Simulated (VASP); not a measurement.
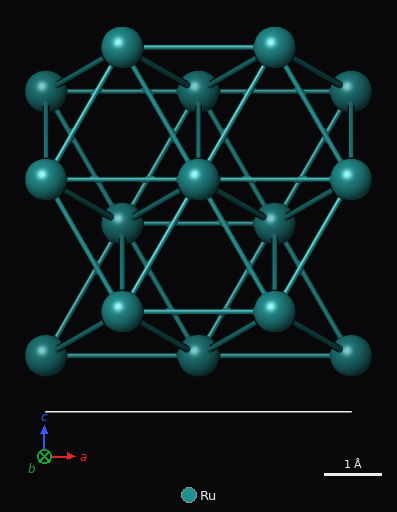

This is the input geometry for a relaxation of a slab of composition Ru. The picture is a ball-and-stick view of the 2 × 1 repeat of the cell, outlined in the plane, without the vacuum, seen along the b axis.

The run lets the atoms move in a fixed cell.

These are results of VASP 6.6.1, Kohn-Sham DFT of a periodic cell, PBE, VASP PAW PBE potentials, recommended, not measurements.

The input:
```
SYSTEM = Ru
  PREC = Accurate
  ENCUT = 520
  EDIFF = 1E-6
  ISMEAR = 1
  SIGMA = 0.1
  LREAL = .False.
  LASPH = .True.
  NELM = 80
  ALGO = Normal
  ISIF = 2
  LWAVE = .False.
  LCHARG = .False.
  LDIPOL = .True.
  IDIPOL = 3
  DIPOL = 0.5 0.5 0.500
  GGA = PE
  IBRION = 2
  NSW = 80
  EDIFFG = -0.02
  KPAR = 4
```

Command:
```bash
cat potpaw_PBE.64/Ru_pv/POTCAR > POTCAR
mpirun -np 4 vasp_std > vasp.out
```

The structure:
```
Ru
1.0
     2.71795    0.00000    0.00000
     0.00000    4.30057    0.00000
     0.00000    0.00000   20.49223
Ru
6
Cartesian
  2.7179 3.2254 7.5000
  1.3590 1.0751 8.2846
  1.3590 3.2254 9.8538
  0.0000 1.0751 10.6384
  2.7179 3.2254 12.2076
  1.3590 1.0751 12.9922
```

> Predict the outcome.

Over 7 geometry steps the energy falls by 0.138 eV per cell of the calculation. Largest force component: 1 eV/Å at the start, 0.0065 eV/Å at the end. The largest moves relative to the structure's centre, 0.14 Å, are those of Ru atoms. The cell stays as it was. Near-neighbour distances that change, for instance: Ru–Ru 2.718 → 2.619 Å, Ru–Ru 2.662 → 2.622 Å, Ru–Ru 2.662 → 2.681 Å, Ru–Ru 2.662 → 2.650 Å.

The end point in the same view:

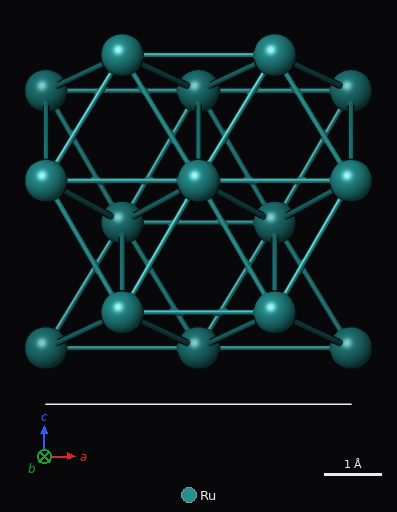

Run time: the PBE relaxation behind this (6 atoms in its input) took 7.7 min (wall time) on 4 MPI ranks of AMD EPYC 9R45 (Zen 5). The host was shared with other jobs, which can slow a run.
